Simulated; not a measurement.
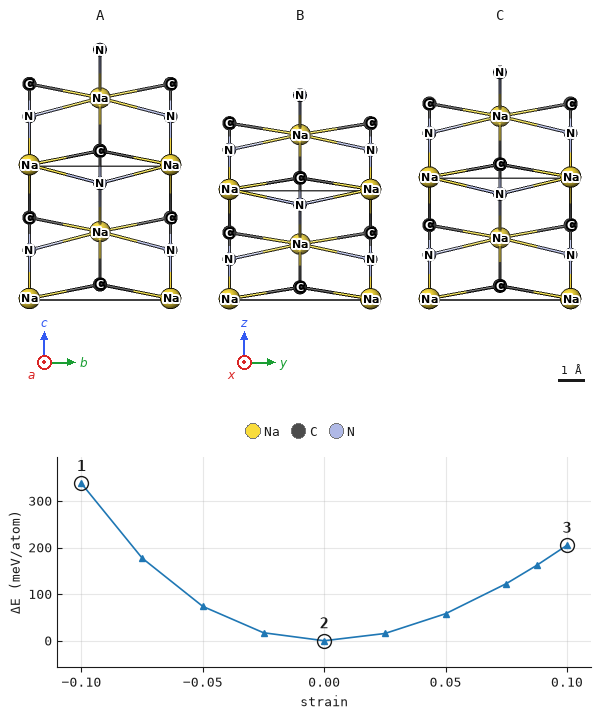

Solid NaCN (Imm2): the cell is strained along z alone, with the atoms kept at their fractional coordinates. x, y and z are the Cartesian axes of the input. The frames are shuffled; the numbered points of the plot belong to them. A ball-and-stick model of the conventional cell (2 times the calculation's cell), repeated 2 × 1 × 2 with one cell outlined, seen along the a axis. Lengths and directions refer to the drawn axes.

Theory: DFT PBE, scalar-relativistic, plane waves, PAW. Set-up: plane-wave cutoff 420 eV; k-point mesh 8 × 8 × 8; occupations gaussian; smearing width 0.05 eV; no spin polarisation. Energies (free energies at the smearing named) are counted from the cell as listed in its source, which wasn't relaxed.

> Which frame belongs to which numbered point?

Point 1 is frame B (the strain −0.10, 338 meV/atom); 2 is frame C (the strain 0.00, 0 meV/atom); 3 is frame A (the strain 0.10, 205 meV/atom). Of the computed points the lowest is at the strain 0.00, 0 meV/atom. The end points stand at 338 meV/atom (−0.10) and 205 meV/atom (0.10). The distortion keeps the space group Imm2. At the strain −0.10 the cell of the drawing goes c 4.830 → 4.347 Å.

Time and hardware: 10 of the runs behind this (PBE single point; inputs of 3 atoms) took 1.3 to 1.8 s of wall time each (median 1.4 s), on one thread (processor not recorded). The program was a development build.
